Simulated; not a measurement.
Consider HC₃₂ (cell with a defect).

Input

```
crystal:
  lattice:
    - [0.0, 0.0, 7.1348525476]
    - [-4.9294762873, 4.2690516923, 3.5674262738]
    - [-4.9294762874, -4.2690516922, 3.5674262738]
  atoms:
    - { symbol: C, position: [0.375, 0.5416666667, 0.7083333333] }
    - { symbol: C, position: [0.875, 0.5416666667, 0.7083333333] }
    - { symbol: C, position: [0.25, 0.9166666667, 0.5833333333] }
    - { symbol: C, position: [0.75, 0.9166666667, 0.5833333333] }
    - { symbol: C, position: [0.125, 0.2916666667, 0.4583333333] }
    - { symbol: C, position: [0.625, 0.2916666667, 0.4583333333] }
    - { symbol: C, position: [0.0, 0.6666666667, 0.3333333333] }
    - { symbol: C, position: [0.5, 0.6666666667, 0.3333333333] }
    - { symbol: C, position: [0.375, 0.0416666667, 0.2083333333] }
    - { symbol: C, position: [0.875, 0.0416666667, 0.2083333333] }
    - { symbol: C, position: [0.25, 0.4166666667, 0.0833333333] }
    - { symbol: C, position: [0.75, 0.4166666667, 0.0833333333] }
    - { symbol: C, position: [0.125, 0.7916666667, 0.9583333333] }
    - { symbol: C, position: [0.625, 0.7916666667, 0.9583333333] }
    - { symbol: C, position: [1.0, 0.1666666667, 0.8333333333] }
    - { symbol: C, position: [0.5, 0.1666666667, 0.8333333333] }
    - { symbol: C, position: [0.5, 0.3333333333, 0.6666666667] }
    - { symbol: C, position: [0.0, 0.3333333333, 0.6666666667] }
    - { symbol: C, position: [0.375, 0.7083333333, 0.5416666667] }
    - { symbol: C, position: [0.875, 0.7083333333, 0.5416666667] }
    - { symbol: C, position: [0.25, 0.0833333333, 0.4166666667] }
    - { symbol: C, position: [0.75, 0.0833333333, 0.4166666667] }
    - { symbol: C, position: [0.125, 0.4583333333, 0.2916666667] }
    - { symbol: C, position: [0.625, 0.4583333333, 0.2916666667] }
    - { symbol: C, position: [0.5, 0.8333333333, 0.1666666667] }
    - { symbol: C, position: [0.0, 0.8333333333, 0.1666666667] }
    - { symbol: C, position: [0.375, 0.2083333333, 0.0416666667] }
    - { symbol: C, position: [0.875, 0.2083333333, 0.0416666667] }
    - { symbol: C, position: [0.25, 0.5833333333, 0.9166666667] }
    - { symbol: C, position: [0.75, 0.5833333333, 0.9166666667] }
    - { symbol: C, position: [0.125, 0.9583333333, 0.7916666667] }
    - { symbol: C, position: [0.625, 0.9583333333, 0.7916666667] }
    - { symbol: H, position: [0.2738500443, -0.0192348422, -0.003033194] }
basis:
  ecutwfc: 420
  xc_grid: 2
kpoints:
  mp_grid: { grid: [4, 4, 4], shift: [0.0, 0.0, 0.0] }
hamiltonian:
  xc: pbe
  dispersion: d3bj
scf:
  occupations: { method: gaussian, width: 0.1 }
output:
  forces: true
  stress: false
  eigenvalues: true
  write_density: true
  write_potential: true
  elf: true
  volumetric_format: npy
relax:
  adjacent_minimum: "off"
  f_tol: 0.02
  max_steps: 60
```

Run with:

```sh
dft run input.yaml --threads 4 --pin off --max-ram 10240MiB --backend cpu --events-out ev --progress --plain --runs-dir out
```

The fields are those of the run's last geometry, not of the input's.

Computed without spin polarisation.

Method: DFT PBE+D3(BJ), scalar-relativistic, plane waves, PAW.

### What will maps of the valence pseudo-density and electron localisation function show?

C–H (1.13 Å): the density is about 1.8 e/Å³ at the midpoint; the ELF climbs to about 1 towards the hydrogen, as it does in any bond to H: a covalent bond by its length.

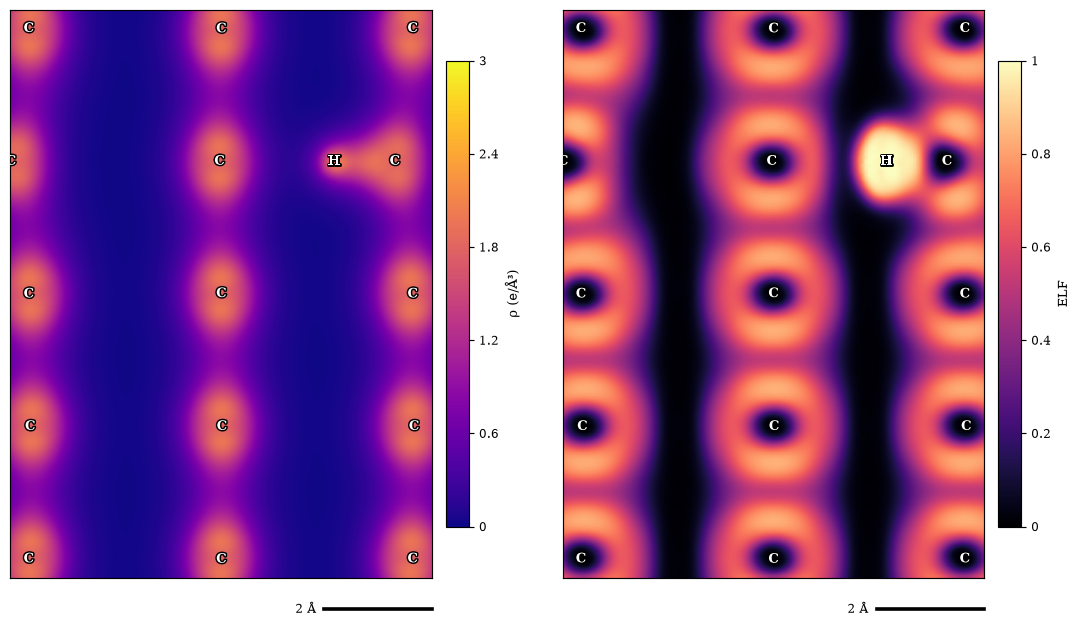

Computed valence pseudo-density and electron localisation function on the (011̄) plane of the calculation cell, in this order. Atoms just off the plane (C, 0.7 Å away) can leave unmarked features too.

The density is the valence pseudo-density of a PAW calculation; it isn't the true density close to the nuclei.

Time and hardware: a run of the PBE+D3(BJ) relaxation behind this (33 atoms in its input) needed 6.8 min of wall time on 4 threads of Intel Xeon Platinum 8488C (Sapphire Rapids), with a peak memory of 1.5 GiB. The host was shared with other jobs. The program was a development build.
